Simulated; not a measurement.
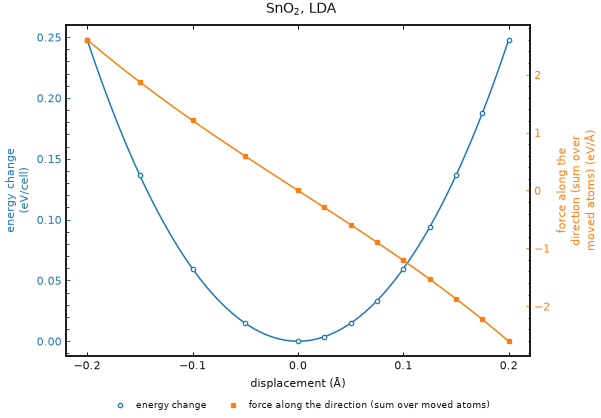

The plot gives the computed energy change and force along the direction (sum over moved atoms) against displacement for SnO₂, space group R-3m (No. 166).

Starting cell:
```
CELL_PARAMETERS angstrom
1.61709 0.93363 4.80059
-1.61709 0.93363 4.80059
0.00000 -1.86726 4.80059
ATOMIC_POSITIONS crystal
Sn 0.50000 0.50000 0.50000
O 0.23717 0.23717 0.23717
O 0.76283 0.76283 0.76283
```

How it was computed, with an electronic-structure code: all atoms of one element of a crystal moved along a line, all else fixed, by plane-wave density functional theory with PAW datasets, free energies less that of the undisturbed cell; scalar-relativistic. Level: LDA, no spin polarisation.

- wave cutoff: 420 eV
- k mesh: 12×12×12
- occupations: Gaussian
- smearing width: 0.05 eV
- k shift: (0, 0, 0) (mesh steps)
- start: as given
- moved element: Sn
- direction: (1, 0, 0) (Cartesian unit vector)

The points at displacement −0.15, −0.05, 0.1 and 0.2 follow from computed ones by symmetry.

Is the starting structure at a minimum along this coordinate?

Answer. Yes: the energy rises on both sides of the starting structure, which is therefore a minimum along this path.

How does the force along the direction (sum over moved atoms) vary with displacement?

Answer. It falls from 2.61 eV/Å at displacement −0.200 Å to −2.61 eV/Å at 0.200 Å, and changes sign near 0.000 Å.

Limits of the calculation: reference crystal is not relaxed.

The computed values:

| displacement (Å) | energy change (eV/cell) | force along the direction (sum over moved atoms) (eV/Å) |
| --- | --- | --- |
| −0.200 | 0.2480 | 2.61 |
| −0.150 | 0.1364 | 1.87 |
| −0.100 | 0.0596 | 1.21 |
| −0.050 | 0.0148 | 0.59 |
| 0.000 | 0.0000 | 0.00 |
| 0.025 | 0.0037 | −0.29 |
| 0.050 | 0.0148 | −0.59 |
| 0.075 | 0.0333 | −0.90 |
| 0.100 | 0.0596 | −1.21 |
| 0.125 | 0.0938 | −1.53 |
| 0.150 | 0.1364 | −1.87 |
| 0.175 | 0.1876 | −2.23 |
| 0.200 | 0.2480 | −2.61 |

Timing: 9 of the runs behind this (LDA single point; inputs of 3 atoms) took 22 to 55 s of wall time each (median 37 s), on one thread of AMD EPYC (Zen 3) or Intel Xeon at 2.5 GHz (Skylake/Cascade Lake). Launch command: `dft run input.yaml --threads 1 --pin off --max-ram 2560MiB --backend cpu --events-out ev --progress --plain --runs-dir out`. The hosts were shared with other jobs. The program was a development build.
